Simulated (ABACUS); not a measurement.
**Bi: 7 runs along one coordinate**

System: Bi (2 atoms in the cell).
Method: Kohn-Sham DFT of a periodic cell, PBEsol, PseudoDojo NC SR 0.4.1 PBEsol standard, no spin polarisation (ABACUS 3.10.1).

The 7 runs differ only in the geometry, by an even scaling of the cell at fixed fractional positions. The structure derives from a Materials Project entry.

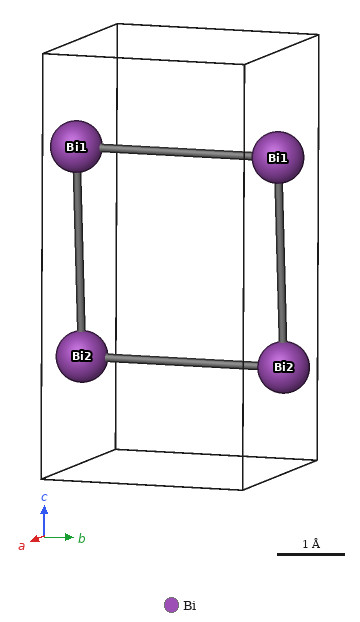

Figure 1. The structure of run 4 (ball-and-stick view of the cell of the calculation, seen slightly off an axis; atoms are numbered from 1 in the order of the input). An atom can appear more than once, as a periodic image.

### The input of run 4
```
INPUT_PARAMETERS
suffix              Bi
calculation         scf
basis_type          pw
pseudo_dir          ./
symmetry            1
dft_functional      pbesol
ecutwfc             66
pseudo_rcut         7
nspin               1
nbands              19
ks_solver           dav
smearing_method     fd
smearing_sigma      0.00367493
scf_thr             1e-08
scf_nmax            100
mixing_type         broyden
mixing_beta         0.7
cal_force           1
cal_stress          1
kpar                4
```

### File STRU of run 4
```
ATOMIC_SPECIES
Bi 208.9804 Bi.upf

LATTICE_CONSTANT
1.8897261246

LATTICE_VECTORS
3.2383762460 0.0000000000 0.0000000000
0.0000000000 3.2216433200 0.0000000000
-0.0804548793 0.0000000000 6.4438887882

ATOMIC_POSITIONS
Direct

Bi
0.0
2
0.5442472500 0.0000000000 0.7495778900 1 1 1
0.4557527500 0.0000000000 0.2504221100 1 1 1
```

### File KPT of run 4
```
K_POINTS
0
Gamma
8 8 4 0 0 0
```

Command:
```bash
OMP_NUM_THREADS=1 mpirun -np 4 abacus > log
```

Lattice vectors (Å) and fractional positions of run 4:
```
   3.238376    0.000000    0.000000
   0.000000    3.221643    0.000000
  -0.080455    0.000000    6.443889
Bi  0.544247  0.000000  0.749578
Bi  0.455753  0.000000  0.250422
```

Run 3 differs from it as follows:
```diff
-3.2383762460 0.0000000000 0.0000000000
-0.0000000000 3.2216433200 0.0000000000
--0.0804548793 0.0000000000 6.4438887882
+3.2166415224 0.0000000000 0.0000000000
+0.0000000000 3.2000209013 0.0000000000
+-0.0799148974 0.0000000000 6.4006399093
```

### Results, with one run withheld

```csv
run,volume per atom (Å³),"free energy per atom, from the lowest run given (meV)",pressure (GPa)
1,31.597,17.14,3.29
2,32.270,6.12,1.90
3,32.942,?,?
4,33.614,0.00,−0.44
5,34.286,3.76,−1.42
6,34.959,11.42,−2.29
7,35.631,22.55,−3.07
```

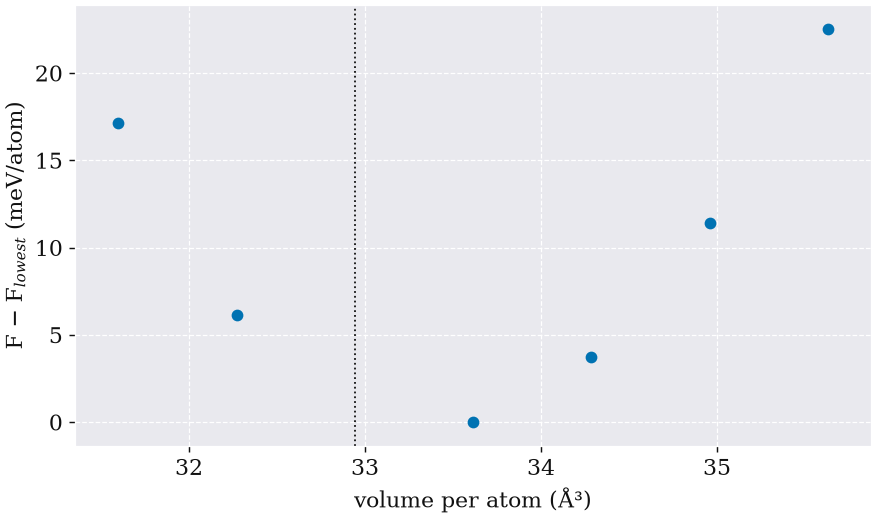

Figure 2. Free energy per atom of the runs given; the dotted line marks run 3.

Fit the runs given and predict run 3.

A cubic polynomial in V^(−2/3) (the Birch–Murnaghan form), fitted to the 6 runs given, misses them by under 0.01 meV per atom. With x = V^(−2/3) − 0.09589 Å⁻², it reads F = 0.17769 − 1619.5 x + 1.3469e+06 x² + 4.8238e+06 x³ (meV per atom). At run 3 it gives 0.61 meV per atom, and the run itself gives 0.61. The slope of the fit gives a pressure −dF/dV of 0.71 GPa there, and the run prints 0.67 GPa. The fit has its minimum at 33.364 Å³ per atom, where V d²F/dV² gives 53.9 GPa. Cell shape and fractional positions are held, so this is the stiffness under even scaling; the relaxed bulk modulus wasn't computed.

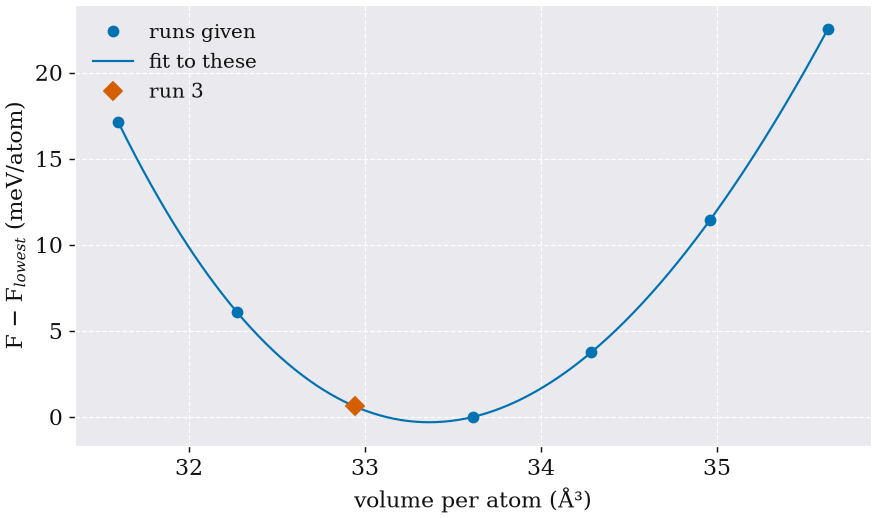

Figure 3. The fit and the withheld run.

### Some lines of the output (run 3)
```
[...]
                          Volume (Bohr^3) = 444.606
                             Volume (A^3) = 65.8838
 E_Fermi        0.7860414492         10.6946425731
 E_Fermi        0.7827815551         10.6502894382
 E_Fermi        0.7826479975         10.6484722937
 E_Fermi        0.7827137398         10.6493667645
 E_Fermi        0.7827456094         10.6498003729
 E_KS(sigma->0) -327.7071484499      -4458.6844942506
 E_Fermi        0.7827562722         10.6499454468
 final etot is -4458.6915382 eV
 EFERMI = 10.649945447 eV
 TOTAL-PRESSURE: 6.651408 KBAR
 !FINAL_ETOT_IS -4458.6915381793223787 eV
```

Notes: Spin–orbit coupling is left out, which matters for Bi.

Timing: 7 timed runs behind this (PBEsol equation of state; inputs of 2 atoms) took 11 to 22 s of wall time each (median 12 s), on 4 MPI ranks of Intel Xeon Platinum 8488C (Sapphire Rapids). The hosts were shared, so the times are rough.
